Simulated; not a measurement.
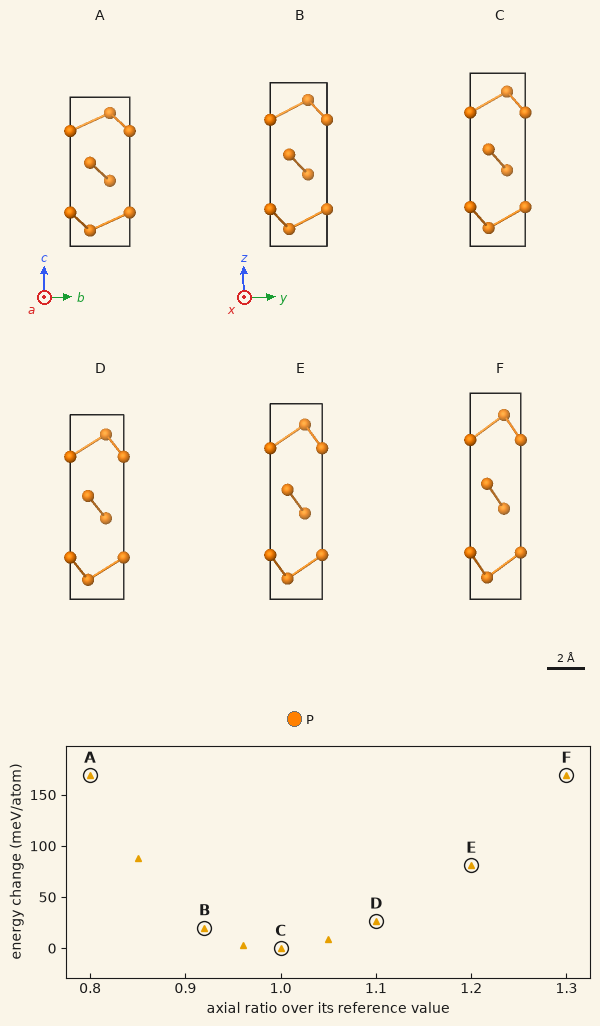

Solid P (R-3m): the ratio of the cell's length along z to its lengths across, counted as 1 for the reference, is changed at fixed volume (a c/a path), with the atoms kept at their fractional coordinates. x, y and z are the Cartesian axes of the input. The lettered frames are marked on the plot. A ball-and-stick model of the conventional cell (3 times the calculation's cell), repeated 1 × 1 × 1 with one cell outlined, seen along the a axis. Lengths and directions refer to the drawn axes.

The calculation used an electronic-structure code, DFT r2SCAN, scalar-relativistic, plane waves, PAW. Set-up: plane-wave cutoff 500 eV; k-point mesh 18 × 18 × 18; occupations gaussian; smearing width 0.15 eV; no spin polarisation. Energies (free energies at the smearing named) are counted from the cell as listed in its source, which wasn't relaxed.

Describe the profile.

The lowest computed point lies at the relative ratio 1.00 (0.0 meV/atom). The unrelaxed reference is under a pressure of 0.6 GPa. The distortion keeps the space group R-3m. At the relative ratio 1.30 the cell of the drawing goes a 3.451 → 3.162 Å, b 3.451 → 3.162 Å, c 9.389 → 11.184 Å.

The computed points:

```csv
axial ratio over its reference value,energy change (meV/atom)
0.80,169.1
0.85,88.4
0.92,20.1
0.96,3.0
1.00,0.0
1.05,9.1
1.10,26.5
1.20,81.2
1.30,169.1
```

Cost: 9 of the runs behind this (r2SCAN single point; inputs of 2 atoms) needed 56 to 78 s of wall time each (median 67 s), on one thread of AMD EPYC (Zen 3). Launch command: `dft run input.yaml --threads 1 --pin off --max-ram 2560MiB --backend cpu --events-out ev --progress --plain --runs-dir out`. The hosts were shared with other jobs. The program was a development build.
